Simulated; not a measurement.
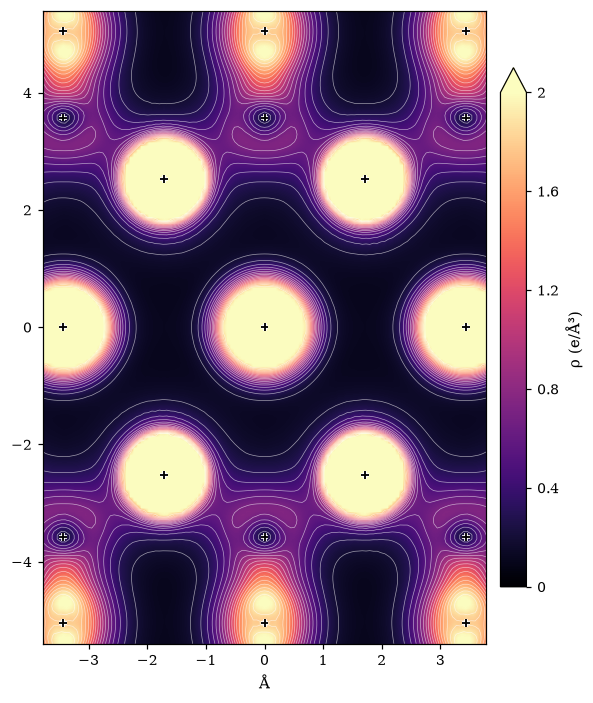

The valence charge density (pseudo) on a plane through atoms (crosses mark nuclei in the plane).

These are results of DFT PBEsol, scalar-relativistic, plane waves, PAW, not measurements.

Candidates:
A. GaSb (slab), a = 4.32 Å, b = 10.58 Å, c = 22.48 Å, α = 90.00°, β = 90.00°, γ = 90.00°. Changed on purpose from its base cell (repeats removed: 2); not relaxed (largest force 1.0 eV/Å).
B. YNi2B2C, a = 3.43 Å, b = 3.43 Å, c = 10.10 Å, α = 90.00°, β = 90.00°, γ = 90.00°. Space group I4/mmm; a structure from a database of computed crystals, not necessarily the ambient phase; changed on purpose from its base cell (volume × 0.94, shape and atoms relaxed); computed pressure about 14 GPa in this cell; computed without spin polarisation.

Which candidate gave the map?

Answer. Candidate B: YNi2B2C on the (010) plane of the conventional cell, which holds Y, Ni, B and C. B–C (1.47 Å): ρ at the midpoint is about 1.5 e/Å³. Ni–B (2.01 Å): ρ at the midpoint is about 0.65 e/Å³.

Wall times: PBEsol single point (14 atoms), 50 s on 2 threads of AMD EPYC 9R45 (Zen 5); PBEsol fixed-volume relaxation (6 atoms), 72 s on 2 threads of Arm Neoverse V2. The times give a sense of scale, and aren't a controlled comparison. The hosts were shared with other jobs. The program was a development build.
